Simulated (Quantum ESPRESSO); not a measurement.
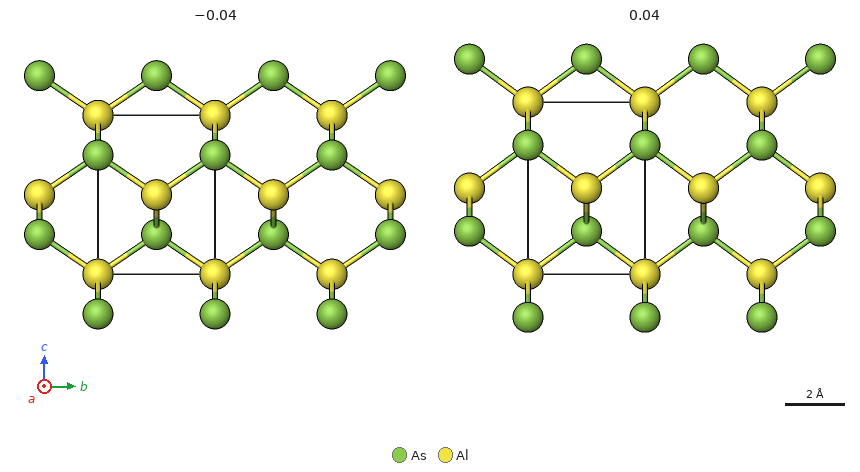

Solid AlAs (set up in I-4m2), held at several strains, with the atoms relaxed (per unit of the tabulated number the cell is strained by 1.0 along c). The picture shows the first and the last member. The picture is a ball-and-stick view of the conventional cell (2 times the calculation's cell), repeated 1 × 2 × 1 with one cell outlined, seen along the a axis. Lengths and directions refer to the drawn axes.

Computed with Quantum ESPRESSO 7.5: PBE, SSSP 1.3 efficiency PBE. Settings: plane-wave cutoff 748.3 eV; k-point mesh 8 × 8 × 8; occupations fermi-dirac; smearing width 0.05 eV; no spin polarisation.

| strain | energy (meV/atom) |
| --- | --- |
| −0.04 | 28.88 |
| −0.02 | 11.08 |
| −0.01 | ? |
| 0 | 0.00 |
| 0.01 | −3.08 |
| 0.02 | −4.56 |
| 0.04 | −2.81 |

**One row is withheld. What does the calculation give there?**

A parabola through three neighbouring rows (−0.02, 0, 0.01) gives, with Lagrange weights, (0.3333)(11.08) + (1.0000)(0.00) + (−0.3333)(−3.08) = 4.72 meV/atom. The calculation gives 4.71 meV/atom. The estimate is 0.01 meV/atom too high. The lowest tabulated energy lies at 0.02, so the unstrained cell isn't a minimum along this strain at this level. From the first member to the last: Al–As 2.419 → 2.484 Å.

The whole series:

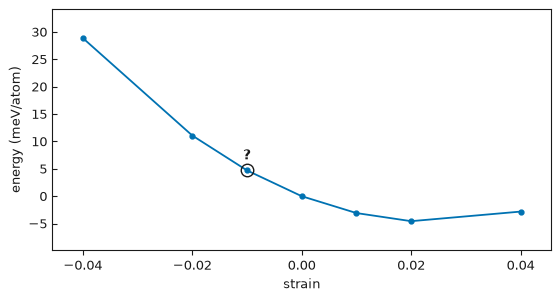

Whether another phase lies lower wasn't checked.

Timing: 7 timed runs behind this (PBE relaxation; inputs of 2 atoms) took 12 to 22 s of wall time each (median 18 s), on one thread of Arm Neoverse V2. Launch command: `OMP_NUM_THREADS=1 pw.x -in pw.in > pw.out`. The hosts were shared, so the times are rough.
